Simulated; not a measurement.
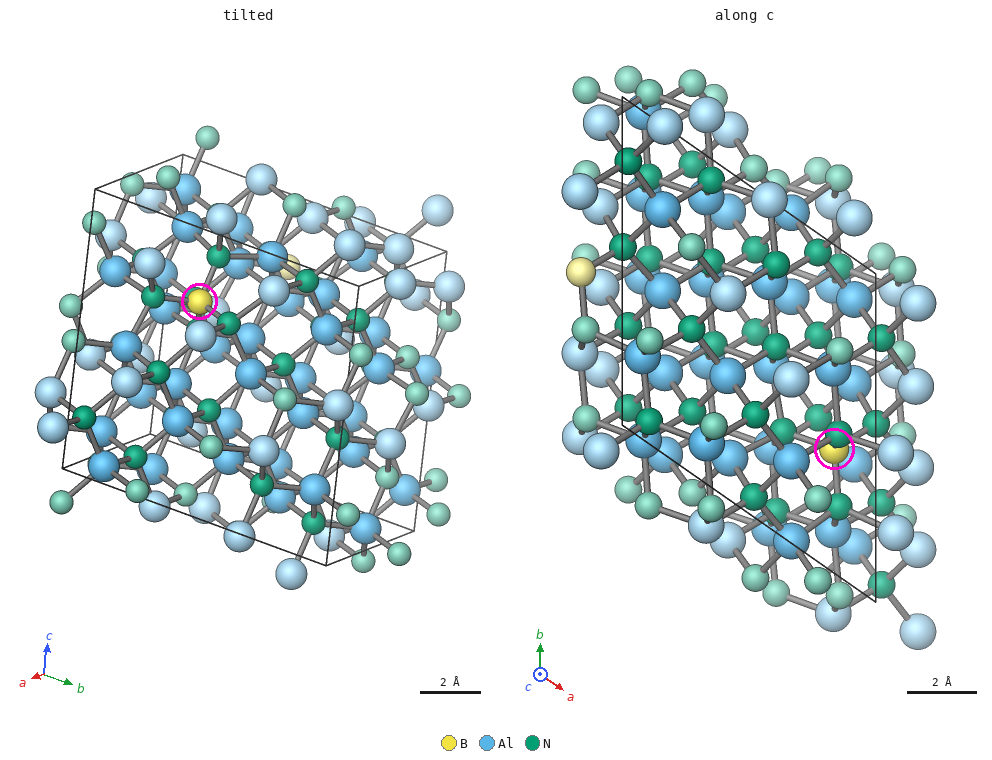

Ball-and-stick representation of a periodic structure, projected slightly off an axis and along the c axis. Atoms at the boundary of the simulation cell (the box) are drawn once for each face, edge or corner they touch. The bonded neighbours beyond the faces are included, in fainter colours.

The cell is given by a = 9.68 Å, b = 9.68 Å, c = 9.68 Å, α = 99.44°, β = 111.90°, γ = 117.58°.

The composition is Al31BN32.

To which lattice type does it belong?

Answer. Base-centred monoclinic.

Give the element and the coordination of the marked atom.

Answer. It is the only boron atom in the cell, bonded to four N in a tetrahedral arrangement at about 1.7 Å.

What lies around Al?

Answer. Four N in a tetrahedral arrangement at about 1.9 to 2.0 Å.

How do the bonded atoms link up through the crystal?

Answer. The bonds build a three-dimensional framework.

Origin of the cell: a structure listed in the Materials Project, repeated into a supercell with a point defect put in. The atoms were relaxed in a fixed cell with the program, DFT PBE, scalar-relativistic, plane waves, PAW.

Run time: the PBE relaxation behind this (64 atoms in its input) took 1.7 min on 8 threads of Arm Neoverse V1, with a peak memory of 2.7 GiB. Launch command: `dft run input.yaml --threads 8 --pin off --max-ram 16384MiB --backend cpu --events-out ev --progress --plain --runs-dir out`. The host was shared, so the time is rough. The program was a development build.
